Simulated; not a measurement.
Geometry relaxation, with input and output: Zr2Ir (part 2 of 2)

Continued. System: Zr2Ir (I4/mcm, 6 atoms in the cell). Method: DFT PBE, scalar-relativistic, plane waves, PAW, no spin polarisation; cutoff 420 eV, 10×10×10 k-mesh, Gaussian smearing of 0.05 eV. The structure derives from a Materials Project entry.

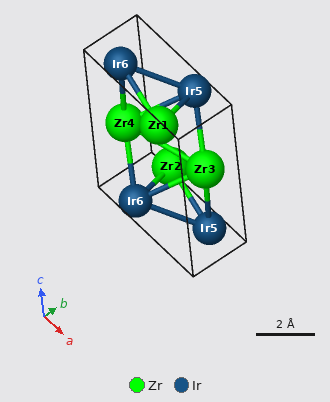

*The geometry at step 3 of the log (ball-and-stick view of the cell of the calculation, seen slightly off an axis; atoms are numbered from 1 in the order of the input).*

```
basis re-selected at this cell: Δ(F+E_penalty+E_count) = -9.205e-7 eV, ΔP = +0.000 GPa vs the last step (what re-selecting the basis moved, of the pressure what is left beyond the Pulay correction that the steps carried, after the strain that the cell walked since its last selection, with what the two solves' SCF thresholds leave and, on support functions, any second-order correction that the steps lacked; it is no measure of the basis error at this ecutwfc). This SCF's stress stands 9.19e-2 GPa from its target on what of the cell is left free (relax.cell.stress_tol is 1.00e-1 GPa) and its largest allowed force component is 1.67e-3 eV/Å (relax.f_tol is 1.00e-2 eV/Å): within both
SCF converged after 7 iterations
Free energy (F): -40610.006828 eV
Harris-Foulkes:  -40610.006828 eV  (|F-HF|=7.28e-12)
Internal energy: -40609.997919 eV  (E = F + TS)
E sigma→0 (E₀):  -40610.002374 eV
Entropy (-TS):   -0.008909 eV (-1.485 meV/atom)
Fermi energy:    16.021438 eV
--- Per-component energies (eV) ---
  E_band       = -770.691489
  E_kinetic    = 2571.809911
  E_local      = -6121.752755  (includes V_loc(G=0)·N_el)
  E_nonlocal   = 464.773968
  E_hartree    = 2231.228281
  E_xc         = -1181.975862
  E_vxc        = -1362.967916  (∫ρ·V_xc dr)
  E_paw        = -30262.249806  (= ΣΔE_a)
  E_vpaw       = -785.011474  (= ΣTr[D̂ρ^β])
  E_aug_tail   = 0.000215  (compensation charges beyond the density's cutoff)
  E_ewald      = -8311.831871
  E_smearing   = -0.008909  (= −TS)
  E_closure    = 0.000000  (closes the sum)
  Σ components = -40610.006828   (vs F -40610.006828, Δ=0.00e0)
--- Forces (eV/Å), atoms counted from 1 ---
  atom   1  Zr    -0.00167005    -0.00167005     0.00000000
  atom   2  Zr     0.00167005     0.00167005     0.00000000
  atom   3  Zr    -0.00167005     0.00167005     0.00000000
  atom   4  Zr     0.00167005    -0.00167005     0.00000000
  atom   5  Ir    -0.00000000    -0.00000000     0.00000000
  atom   6  Ir     0.00000000    -0.00000000     0.00000000
  max |Σ_I F_I| component: 1.19e-17 eV/Å
--- Stress (GPa, compression-positive) ---
       -2.375380       0.000000       0.000000
        0.000000      -2.375380      -0.000000
        0.000000      -0.000000      -2.513281
  P = ⅓ Tr σ = -2.4213 GPa (-24.213 kbar)
--- Band table (eV; the first three rows and the last of 102) ---
  k-point 0: bands = ["-76.0223", "-76.0136", "-33.0534", "-32.9182", "-32.9182", "-32.8763", "-32.8763", "-32.8624", "-32.8419", "-32.8061", "-32.7486", "-32.7486", "-11.1037", "-11.0006", "-11.0006", "-10.9498", "-10.9498", "-10.9186", "-10.8856", "-10.7228", "-10.7119", "-10.6336", "-10.6336", "-10.6151", "8.7941", "11.1464", "11.5284", "11.5288", "11.5288", "12.4829", "12.8980", "12.9195", "13.1226", "14.0073", "14.0073", "14.6655", "15.3803", "15.3803", "15.7920", "16.4133", "16.4133", "16.4865", "16.4865", "16.5081", "16.6458", "17.4395", "17.5310", "17.6132", "17.6800", "18.6304"]
  k-point 1: bands = ["-76.0223", "-76.0136", "-33.0579", "-32.9462", "-32.9155", "-32.8763", "-32.8762", "-32.8448", "-32.8419", "-32.7998", "-32.7467", "-32.7440", "-11.0975", "-11.0050", "-11.0025", "-10.9785", "-10.9477", "-10.8837", "-10.8792", "-10.7219", "-10.7173", "-10.6498", "-10.6337", "-10.6162", "8.8781", "11.1460", "11.5428", "11.5730", "11.5804", "12.4631", "12.8908", "12.9181", "13.0312", "14.0245", "14.1072", "14.6365", "15.3047", "15.5360", "15.6951", "16.1470", "16.3045", "16.3208", "16.3974", "16.5935", "16.8082", "17.4234", "17.5439", "17.7312", "17.7945", "18.5388"]
  k-point 2: bands = ["-76.0223", "-76.0136", "-33.0686", "-32.9889", "-32.9094", "-32.8763", "-32.8759", "-32.8418", "-32.8297", "-32.7892", "-32.7417", "-32.7259", "-11.0792", "-11.0158", "-11.0077", "-11.0051", "-10.9400", "-10.8624", "-10.8423", "-10.7477", "-10.7030", "-10.6927", "-10.6365", "-10.6196", "9.1127", "11.1593", "11.5737", "11.6922", "11.7228", "12.4127", "12.8324", "12.8988", "12.9232", "14.0653", "14.3412", "14.4500", "15.1477", "15.4637", "15.7258", "15.8849", "16.0796", "16.1463", "16.3533", "16.5288", "16.8201", "17.4147", "17.5718", "17.9945", "18.1643", "18.3996"]
  k-point 101: bands = ["-76.0223", "-76.0136", "-33.1301", "-33.0400", "-33.0400", "-32.8753", "-32.8753", "-32.8417", "-32.7798", "-32.7235", "-32.6647", "-32.6647", "-11.1527", "-11.1039", "-11.0445", "-10.9402", "-10.9161", "-10.9161", "-10.8097", "-10.7117", "-10.6898", "-10.6898", "-10.6432", "-10.6432", "10.5906", "11.9166", "11.9166", "11.9523", "12.8173", "12.8319", "12.9588", "13.0147", "13.0504", "13.3884", "13.4502", "13.4502", "14.1784", "14.1784", "15.5693", "15.7057", "15.7057", "15.8142", "15.9864", "17.2745", "17.2745", "18.0821", "18.0821", "18.1466", "18.1757", "18.3725"]
--- Relaxed structure (3 steps of the walk, 2 accepted, 1 SCFs on fresh bases) ---
  F+E_penalty+E_count = -40610.00682839 eV   max|allowed force component| = 1.670e-3 eV/Å   (the final SCF, on the basis selected at the relaxed cell)
  cell:  # Å, volume = 124.8720 Å³
    - [-3.280619836819066, 3.280619836819066, 2.9006372117008556]
    - [3.280619836819066, -3.280619836819066, 2.9006372117008556]
    - [3.280619836819066, 3.280619836819066, -2.9006372117008556]
  atoms:
    - { symbol: Zr, position: [0.6730647629304615, 0.17306476293046152, 0.8461295258609228] }
    - { symbol: Zr, position: [0.32693523706953853, 0.8269352370695386, 0.15387047413907715] }
    - { symbol: Zr, position: [0.8269352370695386, 0.6730647629304616, 0.5000000000000001] }
    - { symbol: Zr, position: [0.17306476293046152, 0.3269352370695385, 0.5] }
    - { symbol: Ir, position: [0.75, 0.75, -1.1124950163680886e-18] }
    - { symbol: Ir, position: [0.25, 0.25, -1.1124950163680884e-18] }
```

Trajectory as extended XYZ (Å, eV, eV/Å), 4 frames, from step=1 to step=4
```
6
Lattice="-3.2864 3.2864 2.8904 3.2864 -3.2864 2.8904 3.2864 3.2864 -2.8904" Properties=species:S:1:pos:R:3:forces:R:3 step=1 energy=-40610.00321 pressure_GPa=-2.94
Zr    1.1241    4.4105    0.0000    0.0720   0.0720   0.0000
Zr    2.1623   -1.1241    2.8904   -0.0720  -0.0720   0.0000
Zr    1.1241    2.1623    2.8904    0.0720  -0.0720   0.0000
Zr    2.1623    1.1241    0.0000   -0.0720   0.0720   0.0000
Ir    0.0000    0.0000    4.3356    0.0000   0.0000   0.0000
Ir    0.0000    0.0000    1.4452    0.0000   0.0000   0.0000
6
Lattice="-3.2839 3.2839 2.8948 3.2839 -3.2839 2.8948 3.2839 3.2839 -2.8948" Properties=species:S:1:pos:R:3:forces:R:3 step=2 energy=-40609.99622 pressure_GPa=-1.70 accepted=F
Zr    1.1558    4.4398    0.0000   -0.1285  -0.1285   0.0000
Zr    2.1281   -1.1558    2.8948    0.1285   0.1285   0.0000
Zr    1.1558    2.1281    2.8948   -0.1285   0.1285   0.0000
Zr    2.1281    1.1558    0.0000    0.1285  -0.1285   0.0000
Ir    0.0000    0.0000    4.3422    0.0000   0.0000   0.0000
Ir    0.0000    0.0000    1.4474    0.0000   0.0000   0.0000
6
Lattice="-3.2806 3.2806 2.9006 3.2806 -3.2806 2.9006 3.2806 3.2806 -2.9006" Properties=species:S:1:pos:R:3:forces:R:3 step=3 energy=-40610.00683 pressure_GPa=-2.42
Zr    1.1355    4.4161    0.0000   -0.0017  -0.0017   0.0000
Zr    2.1451   -1.1355    2.9006    0.0017   0.0017   0.0000
Zr    1.1355    2.1451    2.9006   -0.0017   0.0017   0.0000
Zr    2.1451    1.1355    0.0000    0.0017  -0.0017   0.0000
Ir    0.0000    0.0000    4.3510    0.0000   0.0000   0.0000
Ir    0.0000    0.0000    1.4503    0.0000   0.0000   0.0000
6
Lattice="-3.2806 3.2806 2.9006 3.2806 -3.2806 2.9006 3.2806 3.2806 -2.9006" Properties=species:S:1:pos:R:3:forces:R:3 step=4 energy=-40610.00683 pressure_GPa=-2.42
Zr    1.1355    4.4161    0.0000   -0.0017  -0.0017   0.0000
Zr    2.1451   -1.1355    2.9006    0.0017   0.0017   0.0000
Zr    1.1355    2.1451    2.9006   -0.0017   0.0017   0.0000
Zr    2.1451    1.1355    0.0000    0.0017  -0.0017   0.0000
Ir    0.0000    0.0000    4.3510    0.0000   0.0000   0.0000
Ir    0.0000    0.0000    1.4503    0.0000   0.0000   0.0000
```

The run was set up as follows.

Input
```yaml
crystal:
  lattice:
    - [-3.2864097156, 3.2864097156, 2.8904257375]
    - [3.2864097156, -3.2864097156, 2.8904257375]
    - [3.2864097156, 3.2864097156, -2.8904257375]
  atoms:
    - { symbol: Zr, position: [0.6710221064, 0.1710221064, 0.8420442128] }
    - { symbol: Zr, position: [0.3289778936, 0.8289778936, 0.1579557871] }
    - { symbol: Zr, position: [0.8289778936, 0.6710221064, 0.5] }
    - { symbol: Zr, position: [0.1710221064, 0.3289778936, 0.5] }
    - { symbol: Ir, position: [0.75, 0.75, 0.0] }
    - { symbol: Ir, position: [0.25, 0.25, 0.0] }
basis:
  ecutwfc: 420
  ecutrho_ratio: 4
kpoints:
  mp_grid: { grid: [10, 10, 10] }
hamiltonian:
  xc: pbe
scf:
  occupations: { method: gaussian, width: 0.05 }
output:
  forces: true
  stress: true
  eigenvalues: true
relax:
  f_tol: 0.01
  max_steps: 40
  cell: { stress_tol: 0.1, fix: [volume] }
```

Launch command:
```bash
dft run input.yaml --threads 2 --pin off --max-ram 5120MiB --backend cpu --events-out ev --progress --plain --runs-dir out
```

Summary

| quantity | value |
| --- | --- |
| outcome | converged |
| space group (tolerance 0.01 Å) | I4/mcm (140) |
| electrons treated | 82 |
| free energy | −40610.0068 eV |
| Fermi energy | 16.021 eV |
| gap on the k-point mesh | none (metallic) |
| pressure | −2.42 GPa |
| final volume | 124.87 Å³ |
| largest force (length of the vector) at the end | 0.002 eV/Å |
| final cell | a = 5.472 Å, b = 5.472 Å, c = 5.472 Å, α = 106.32°, β = 106.32°, γ = 115.97° |
| hardware | 2 threads of Intel Xeon @ 2.50GHz (Skylake/Cascade Lake), 189 GiB of memory available, shared host |
| wall time | 1.8 min (CPU time 3.4 min) |
| peak memory | 0.79 GiB |

Spin–orbit coupling is left out, which matters for Ir.
